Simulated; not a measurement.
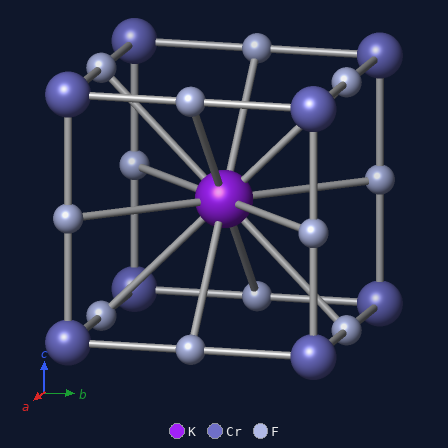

System: KCrF₃, space group Pm-3m (No. 221). The picture shows the cell.

Structure:
```
CELL_PARAMETERS angstrom
4.21964 0.00000 0.00000
0.00000 4.21964 0.00000
0.00000 0.00000 4.21964
ATOMIC_POSITIONS crystal
K 0.50000 0.50000 0.50000
Cr 0.00000 0.00000 0.00000
F 0.50000 0.00000 0.00000
F 0.00000 0.00000 0.50000
F 0.00000 0.50000 0.00000
```

Input of one of the runs behind the figure:
```
crystal:
  lattice:
    - [4.219636, 0.0, 0.0]
    - [0.0, 4.219636, 0.0]
    - [0.0, 0.0, 4.219636]
  atoms:
    - { symbol: K, position: [0.5, 0.5, 0.5] }
    - { symbol: Cr, position: [0.0, 0.0, 0.0], spin: 3.0 }
    - { symbol: F, position: [0.5, 0.0, 0.0] }
    - { symbol: F, position: [0.0, 0.0, 0.5] }
    - { symbol: F, position: [0.0, 0.5, 0.0] }
basis:
  ecutwfc: 420
kpoints:
  mp_grid: { grid: [8, 8, 8] }
hamiltonian:
  xc: pbe
scf:
  occupations: { method: gaussian, width: 0.1 }
  lower_state_search: "off"
output:
  forces: true
  stress: true
  eigenvalues: true
  populations: true
magnetization:
  spin_polarized: true
relax:
  adjacent_minimum: "off"
  f_tol: 0.01
  max_steps: 60
  cell: { stress_tol: 0.05 }
```

Command:
```bash
dft run input.yaml --threads 1 --pin off --max-ram 2560MiB --backend cpu --events-out ev --progress --plain --runs-dir out
```

Calculation: several magnetic starts of one crystal ranked with cell and atoms relaxed in each order, signs over the magnetic atoms (u up, d down), a propagation vector with a half doubling the cell with reversed moments; plane-wave DFT of a periodic cell. Level: PBE.

cell charge 0 e; exact exchange fraction 0; potentials PAW default; wave cutoff 420 eV; k mesh 8x8x8; occupation rule Gaussian; occupation width 0.1 eV.

The k mesh is that of the cell as given; doubled cells use half as many points along the doubled vectors; key: 1 = non-magnetic; 2 = ferromagnetic; 3 = antiferromagnetic doubled q=(0 0 1/2).

What does the calculation give for the energy above the lowest of each magnetic start?

Among these starts the lowest is no. 2; the next, no. 3, is 16 meV/atom higher. In rising order: no. 2 (0), no. 3 (16), no. 1 (401), in meV/atom. The largest site moment, in μB, is 0.000 for no. 1, 3.231 for no. 2 and 3.176 for no. 3. The final order is non-magnetic for no. 1, ferromagnetic for no. 2 and antiferromagnetic for no. 3.

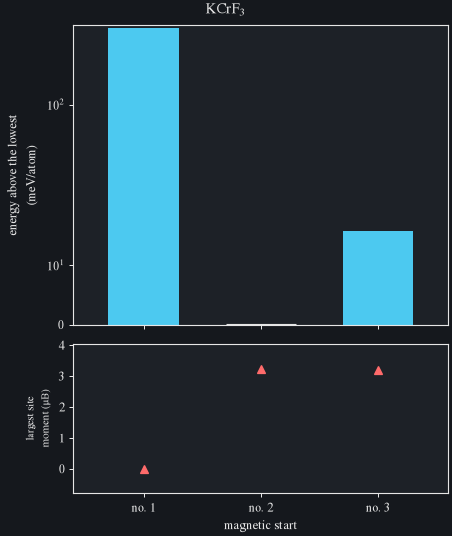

The energy axis is linear near zero and logarithmic beyond.

Time and hardware: 3 timed runs behind this (PBE cell relaxation; inputs of 5 to 10 atoms) took 28 s to 3.4 min of wall time each, on one thread of Arm Neoverse V2. The hosts were shared, and the program was a development build.
